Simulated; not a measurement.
TaRu

Input

```
crystal:
  lattice:
    - [3.1420329215, 0.0, 0.0]
    - [0.0, 3.1420329215, 0.0]
    - [0.0, 0.0, 3.1420329215]
  atoms:
    - { symbol: Ta, position: [0.5, 0.5, 0.5] }
    - { symbol: Ru, position: [0.0, 0.0, 0.0] }
basis:
  ecutwfc: 420
kpoints:
  mp_grid: { grid: [14, 14, 14] }
hamiltonian:
  xc: pbe
scf:
  occupations: { method: fermi_dirac, width: 0.15 }
output:
  forces: true
  stress: true
  eigenvalues: true
  write_density: true
  write_potential: true
  elf: true
  volumetric_format: npy
relax:
  adjacent_minimum: "off"
  f_tol: 0.001
  max_steps: 60
  cell: { stress_tol: 0.01 }
```

Launched as:

```sh
dft run input.yaml --threads 1 --pin off --max-ram 3072MiB --backend cpu --events-out ev --progress --plain --runs-dir out
```

Below, planes, directions and counts refer to the conventional cell (a = 3.18 Å, b = 3.18 Å, c = 3.18 Å, α = 90.00°, β = 90.00°, γ = 90.00°).

The fields are those of the run's last geometry, not of the input's.

Space group Pm-3m; computed without spin polarisation.

Method: DFT PBE, scalar-relativistic, plane waves, PAW.

What can the converged valence pseudo-density and electron localisation function tell about the bonding?

Answer. Ta–Ru (2.75 Å): ρ is about 0.35 e/Å³ halfway; the ELF is about 0.30 at the midpoint.

Metal or insulator at this level of theory?

Answer. It has no gap at the Fermi level in this calculation.

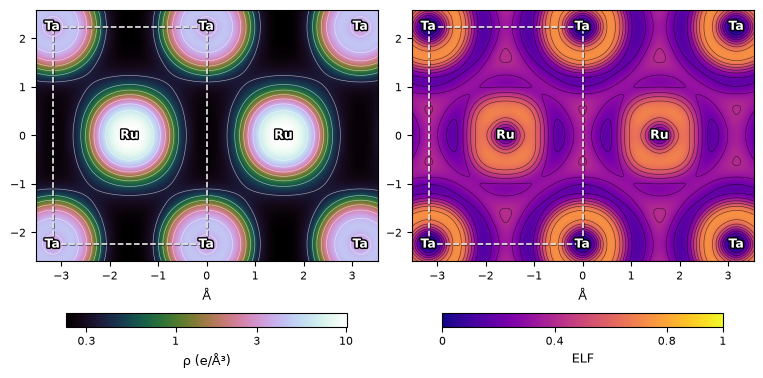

Computed valence pseudo-density and electron localisation function on the (110) plane of the conventional cell, in this order. 

The density is the valence pseudo-density of a PAW calculation; it isn't the true density close to the nuclei.

Time and hardware: a run of the PBE cell relaxation behind this (2 atoms in its input) took 55 s on one thread of Intel Xeon at 2.5 GHz (Skylake/Cascade Lake), with a peak memory of 0.4 GiB. The host was shared, and the program was a development build.
